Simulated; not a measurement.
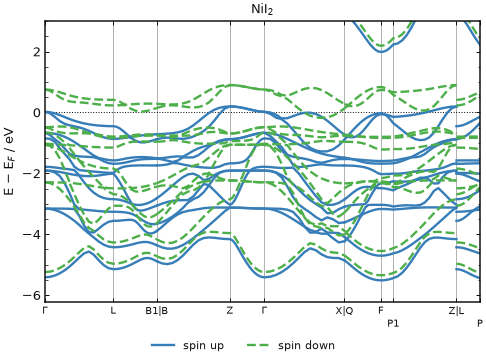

Band structure. Energies are counted from the Fermi level.

Structure: NiI2, space group R-3m (No. 166), 3 atoms in the primitive cell; a = 3.892 Å, c = 19.634 Å (hexagonal axes).

LDA, built-in PAW, collinear spin, ferromagnetic start, no spin-orbit coupling, 8×8×8 k mesh, 420 eV cutoff, Fermi-Dirac smearing of 0.05 eV.

Q: Is there a gap at the Fermi level?

A: A metal: bands cross the Fermi level along this path.

Q: Which levels at P lie nearest to the Fermi level?

A: At P the nearest levels lie 0.15 eV below and 0.58 eV above the Fermi level.

The run ends ferromagnetic, with 1.74 μB a cell. Semilocal functionals often make such compounds metallic where correlation or magnetic order opens a gap, which also shifts bond lengths. Spin-orbit coupling is left out, which matters for I. The magnetic state is the one that this start led to; another may lie lower. The PAW data sets were made with another functional. The cell is at −6 GPa in this functional. Bands are joined in order of energy, so crossings between the computed points show as kinks or gaps. In reduced coordinates of the cell that was run, L is (0.5, 0, 0), B1 is (0.5, 0.186, −0.186), B is (0.814, 0.5, 0.186), Z is (0.5, 0.5, 0.5), X is (0.343, 0, −0.343), Q is (0.657, 0.343, 0), F is (0.5, 0.5, 0), P1 is (0.657, 0.657, 0.186) and P is (0.814, 0.343, 0.343).

Time and hardware: the LDA band structure behind this (3 atoms in its input) took 88 s (wall time) on 2 threads of AMD EPYC (Zen 3), with a peak memory of 0.58 GiB. Command: `dft run input.yaml --threads 2 --pin off --max-ram 5632MiB --backend cpu --events-out ev --progress --plain --runs-dir out`. The host was shared, and the program was a development build.
